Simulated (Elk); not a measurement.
Single-point calculation of Mg

The run: single-point calculation of Mg (I4/mmm, 1 atom in the cell). Method and program: DFT, LDA (Perdew-Wang), all-electron APW+lo, Dirac cores, scalar-relativistic bands; ground state, no spin polarisation (Elk 11.2.3 (patched build)).

The structure derives from a Materials Project entry.

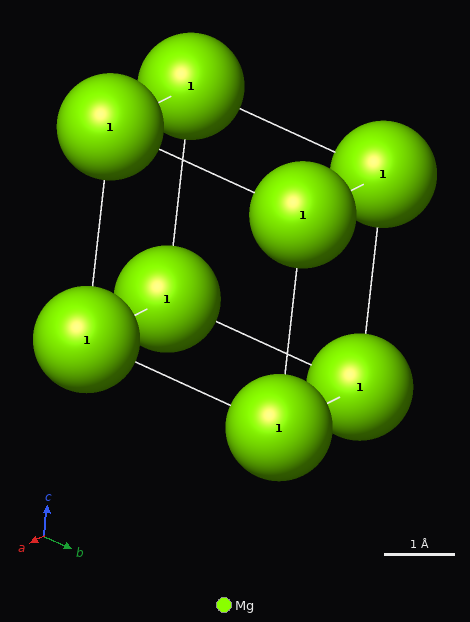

Fig. 1: The structure (spheres-only view of the cell of the calculation, seen slightly off an axis; atoms are numbered from 1 in the order of the input).

**Input file (elk.in)**
```
tasks
  0

xctype
  3

rgkmax
  7.5

gmaxvr
  14.0

lmaxapw
  9

lmaxo
  7

lmaxi
  2

nrmtscf
  1.5

lradstp
  4

nempty
  5

epspot
  1e-06

epsengy
  0.0001

maxscl
  150

swidth
  0.002

sppath
  './'

avec
  -3.46952134781 3.46952134781 3.17361365040
  3.46952134781 -3.46952134781 3.17361365040
  3.46952134781 3.46952134781 -3.17361365040

atoms
  1
  'Mg.in'
  1
  0.000000000000 0.000000000000 0.000000000000   0.000 0.000 0.000

ngridk
  12 12 12
```

Run on 1 thread of Arm Neoverse V2, 24 GiB of memory available, shared host.

Command:
```bash
OMP_NUM_THREADS=1 elk
```

**Standard output**
```
┌─────────────────────────────────┐
│ Elk code version 11.2.3 started │
└─────────────────────────────────┘

┌──────────────────┐
│ Current task : 0 │
└──────────────────┘

┌──────────────────┐
│ Elk code stopped │
└──────────────────┘
```

**INFO.OUT (set-up, first and last loops)**
```
┌─────────────────────────┐
│ Elk code version 11.2.3 │
└─────────────────────────┘

All units are atomic (Hartree, Bohr, etc.)

┌─────────────────────────────────────────────────┐
│ Ground-state run starting from atomic densities │
└─────────────────────────────────────────────────┘

Lattice vectors :
  -3.469521348       3.469521348       3.173613650
   3.469521348      -3.469521348       3.173613650
   3.469521348       3.469521348      -3.173613650

Reciprocal lattice vectors :
  0.9662091115E-17  0.9054830159      0.9899102410
  0.9054830159      0.9662091115E-17  0.9899102410
  0.9054830159      0.9054830159      0.1307195754E-16

Unit cell volume      :    152.8104923
Brillouin zone volume :    1.623253807

Muffin-tin inner radius fraction :   0.1000000000E-01

Nuclei treated as point charges

Species : 1 (Mg)
 parameters loaded from : Mg.in
 name : magnesium
 nuclear charge    :   -12.00000000
 electronic charge :    12.00000000
 atomic mass :    44305.30466
 muffin-tin radius :    2.200000000
 number of radial points in muffin-tin :    597
 inner part over the whole radius :   0.9104848433E-02
 number on inner part of muffin-tin    :    417
 approximate nuclear radius :   0.5710277704E-04
 number of mesh points to nuclear radius :    193
 atomic positions (lattice), magnetic fields (Cartesian) :
  1 :   0.00000000  0.00000000  0.00000000    0.00000000  0.00000000  0.00000000

Total number of atoms per unit cell :    1
Total muffin-tin volume :    44.60223810
 ratio of muffin-tin to unit cell volume :   0.2918794216

Spin treatment :
 spin-unpolarised

Number of Bravais lattice symmetries :   16
Number of crystal symmetries         :   16
Crystal has inversion symmetry
Real symmetric eigensolver will be used

k-point grid :     12    12    12
k-point offset :    0.000000000       0.000000000       0.000000000
k-point set is reduced with full crystal symmetry group
Total number of k-points :      163

Muffin-tin radius times maximum |G+k| :    7.500000000
 using average radius
Maximum |G+k| for APW functions       :    3.409090909
Maximum (1/2)|G+k|²                   :    5.810950413
Maximum |G| for potential and density :    14.00000000
Constant for pseudocharge density :    8
 order of it for each species :   15
 order of it for pair densities of each species (exact exchange by exxq0 0: 16) :   11
Radial integration step length :    4

G-vector grid sizes :     27    27    27
Number of G-vectors :     7059

Maximum angular momentum used for
 APW functions            :    9
 outer part of muffin-tin :    7
 inner part of muffin-tin :    2

Total nuclear charge    :   -12.00000000
Total core charge       :    2.000000000
Total valence charge    :    10.00000000
Total excess charge     :    0.000000000
Total electronic charge :    12.00000000

Effective Wigner radius, rₛ :    1.448642114

Number of empty states         :      5
Total number of valence states :     11
Total number of core states    :      2

Third-order local-orbitals added for an l without core states : T
Total number of local-orbitals :     21

Exchange-correlation functional :      3     0     0
 Perdew-Wang/Ceperley-Alder, Phys. Rev. B 45, 13244 (1992)
 gradient requirement :    0
 local density approximation (LDA)

Smearing type :    3
 Fermi-Dirac
Smearing width :   0.2000000000E-02
Effective electronic temperature (K) :    631.5500496

Mixing type :    3
 Broyden mixing, J. Phys. A: Math. Gen. 17, L317 (1984)

Kohn-Sham potential initialised from atomic data

┌──────────────────────────────┐
│ Self-consistent loop started │
└──────────────────────────────┘

┌─────────────────┐
│ Loop number : 1 │
└─────────────────┘

Energies :
 Fermi                       :     0.10389813299073
 sum of occupied eigenvalues :     -105.53475996978
 electron kinetic            :      199.34930547177
 core electron kinetic       :      134.00579663409
 Coulomb                     :     -383.31567493309
 Coulomb potential           :     -284.36615235217
 nuclear-nuclear             :     -38.891300161162
 electron-nuclear            :     -405.31903549511
 Hartree                     :      60.894660723184
 Madelung                    :     -241.13259875700
 xc potential                :     -20.517913089376
 exchange                    :     -14.685360520362
 correlation                 :    -0.90137709668877
 electron entropic           :    -0.13839854816835E-03
 total energy                :     -199.55324547692

Charges :
 core                        :    2.000000000
 valence                     :    10.00000000
 interstitial                :    1.516230926
 muffin-tins (core leakage)
  species : 1 (Mg)
   atom 1                    :    10.48376907     ( -0.3406489113E-06)
 total in muffin-tins        :    10.48376907
 total calculated charge     :    11.99998985
 total charge                :    12.00000000
 error                       :   0.1015067591E-04

[... loops left out ...]

┌──────────────────┐
│ Loop number : 12 │
└──────────────────┘

Energies :
 Fermi                       :     0.12747671497724
 sum of occupied eigenvalues :     -105.48249295111
 electron kinetic            :      199.48830570592
 core electron kinetic       :      134.01271196473
 Coulomb                     :     -383.41087615590
 Coulomb potential           :     -284.37697596860
 nuclear-nuclear             :     -38.891300161162
 electron-nuclear            :     -405.49940756503
 Hartree                     :      60.979831570290
 Madelung                    :     -241.22238817160
 xc potential                :     -20.593822688424
 exchange                    :     -14.695107260737
 correlation                 :    -0.90168157193297
 electron entropic           :    -0.14074641042498E-03
 total energy                :     -199.51950002907

Charges :
 core                        :    2.000000000
 valence                     :    10.00000000
 interstitial                :    1.511615589
 muffin-tins (core leakage)
  species : 1 (Mg)
   atom 1                    :    10.48838441     ( -0.3406489086E-06)
 total in muffin-tins        :    10.48838441
 total calculated charge     :    11.99998951
 total charge                :    12.00000000
 error                       :   0.1049147709E-04

┌──────────────────────────────┐
│ Self-consistent loop stopped │
└──────────────────────────────┘

Wrote STATE.OUT
```

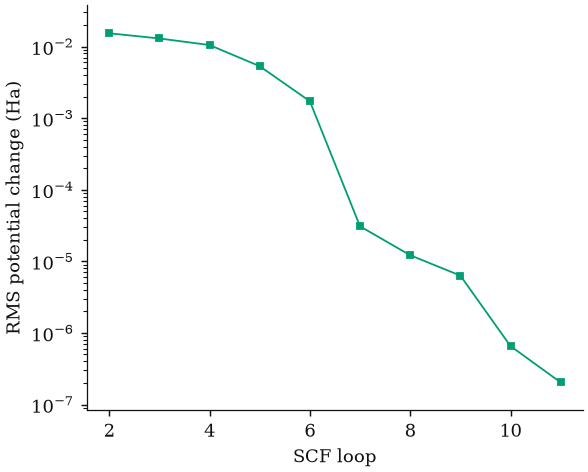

Fig. 2: Convergence of the self-consistent field: RMS potential change against the SCF loop. The residual falls at every step.

**Summary**

- outcome: converged
- space group (tolerance 0.01 Å): I4/mmm (139)
- total energy: −199.519500 hartree
- Fermi energy: 0.127477 hartree
- wall time: 9.9 s
- peak memory: 0.05 GiB
